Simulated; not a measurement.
Consider Ba2Bi3.

Space group Immm. Spin-orbit coupling, left out here, splits and shifts the levels of such heavy elements, by tenths of an eV up to several eV.

```xyz
10
Lattice="4.8186 0.0000 0.0000 0.0000 7.9890 0.0000 0.0000 0.0000 9.9820" Properties=species:S:1:pos:R:3 pbc="T T T"
Ba    2.4093    0.0000    7.2320
Ba    0.0000    3.9945    2.2410
Ba    2.4093    0.0000    2.7500
Ba    0.0000    3.9945    7.7410
Bi    2.4093    3.9945    4.9910
Bi    0.0000    0.0000    0.0000
Bi    2.4093    5.6179    0.0000
Bi    0.0000    1.6234    4.9910
Bi    2.4093    2.3711    0.0000
Bi    0.0000    6.3656    4.9910
```

Method: DFT PBE, scalar-relativistic, plane waves, PAW.

> What makes up the frontier states of this crystal?

The calculation finds no gap at the Fermi level.
The states at the Fermi level: Bi 6p (95 %) by Löwdin projection on a minimal orbital set; in space Bi about 80 % and Ba about 20 %.

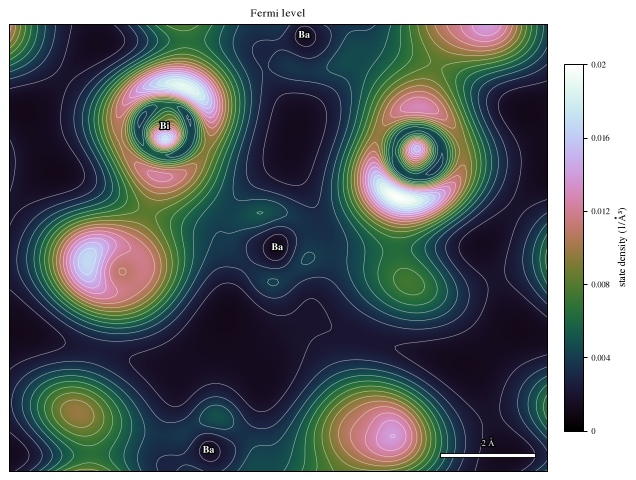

Computed densities of these states (window −0.25 to +0.25 eV about the Fermi level) on the (111) plane of the conventional cell.

In a PAW calculation such maps are meaningful between the atoms, not at the nuclei.

Cost of the run: 51 s on 2 threads of Arm Neoverse N1, on a shared host, peak memory 0.76 GiB.
